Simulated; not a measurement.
Cs₂O (space group R-3m, No. 166). Coordinates: a calculation's input that goes back to an entry of the Crystallography Open Database (an earlier step may have relaxed or displaced it).

```cif
data_structure
_symmetry_space_group_name_H-M 'P 1'
_symmetry_Int_Tables_number 1
_cell_length_a 4.1877
_cell_length_b 4.1877
_cell_length_c 20.2703
_cell_angle_alpha 90.000
_cell_angle_beta 90.000
_cell_angle_gamma 120.000
_cell_volume 307.85
loop_
_atom_site_label
_atom_site_type_symbol
_atom_site_fract_x
_atom_site_fract_y
_atom_site_fract_z
_atom_site_occupancy
Cs1 Cs 0.33333 0.66667 0.92551 1
Cs2 Cs 0.00000 0.00000 0.74116 1
O1 O 0.00000 0.00000 0.00000 1
Cs3 Cs 0.00000 0.00000 0.25884 1
Cs4 Cs 0.66667 0.33333 0.07449 1
O2 O 0.66667 0.33333 0.33333 1
Cs5 Cs 0.66667 0.33333 0.59218 1
Cs6 Cs 0.33333 0.66667 0.40782 1
O3 O 0.33333 0.66667 0.66667 1
```

Bonds are taken as Cs–O below 3.2 Å; no other contact counts. Atoms with one bond or none are removed and atoms with two bonds are replaced by edges, until no such atom is left.

Derive the underlying net.

The result is a binodal (3,6)-connected, two-periodic (layers) net: Cs is a 3-connected node; O is a 6-connected node, in the ratio 2:1. It is the kgd net, known from the layers of CdI2 (1T type). The layers lie parallel to (001).

| node | links | point symbol | coordination sequence |
| --- | --- | --- | --- |
| Cs | 3 | 4³ | 3 12 9 24 |
| O | 6 | 4⁶·6⁶·8³ | 6 6 18 12 |

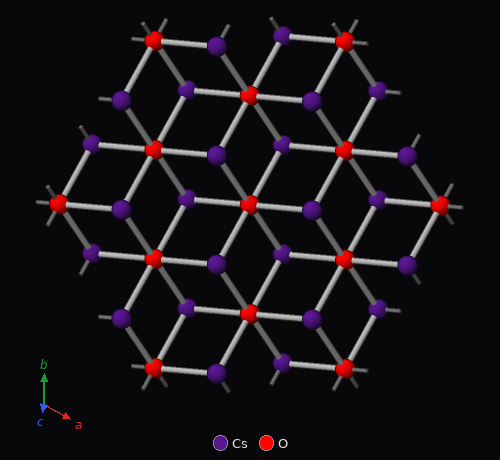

Nodes are coloured by element. One layer is drawn. Edges to nodes outside the piece are drawn as stubs.

Timing: the PBE dynamics run behind this (3 atoms in its input) took 50 s (wall time) on 4 threads of Arm Neoverse N1, with a peak memory of 0.53 GiB. Command: `dft run input.yaml --threads 4 --pin off --max-ram 3686MiB --backend cpu --events-out ev --progress --plain --runs-dir out`. The host was shared, and the program was a development build.
